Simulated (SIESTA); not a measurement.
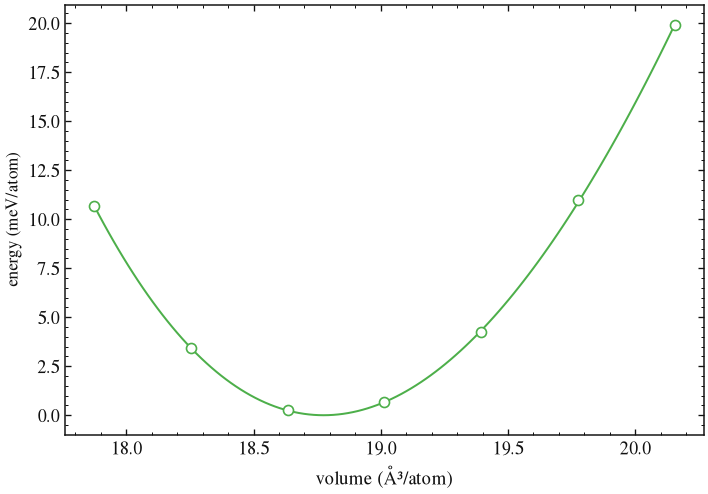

The picture above shows the energy against volume for Ge, space group Imma (No. 74).

Starting cell:
```
Ge
1.0
    -2.49590    2.65086    1.43695
     2.49590   -2.65086    1.43695
     2.49590    2.65086   -1.43695
Ge
2
Cartesian
  0.0000 1.3254 0.1841
  2.4959 1.3254 1.2529
```

Calculation (SIESTA 5.4.2): DFT in numerical atomic orbitals with pseudopotentials, no spin polarisation; energies at scaled volumes of the given cell, shape and fractions fixed, counted from the fit's minimum, third-order Birch-Murnaghan fit. Level: PBEsol.

k mesh 11×11×11; occupations Fermi–Dirac; smearing width 0.05 eV; potentials PseudoDojo 0.4 standard, converted to PSML, two zetas on semicore shells; program settings basis DZP, mesh cutoff 800 Ry.

From this curve and the settings, what does the calculation give for the pressure at the same points?

The pressure falls from 3.88 GPa at volume 17.87 Å³/atom to −4.22 GPa at 20.16 Å³/atom, and changes sign near 18.78 Å³/atom.

```tsv
volume (Å³/atom)	pressure (GPa)
17.87	3.88
18.25	2.21
18.63	0.53
19.01	-0.81
19.39	-2.24
19.78	-3.30
20.16	-4.22
```

Caveats: mulliken charges mean little with such far-reaching orbitals; the atomic fractions, and in a volume scan the shape, are frozen while scaling, which makes layered, chain and framework solids too stiff.

A run of the PBEsol equation of state behind this (2 atoms in its input) needed 26 min of wall time on one thread of AMD EPYC 7R43 (Zen 3). The host was shared with other jobs, which can slow a run.
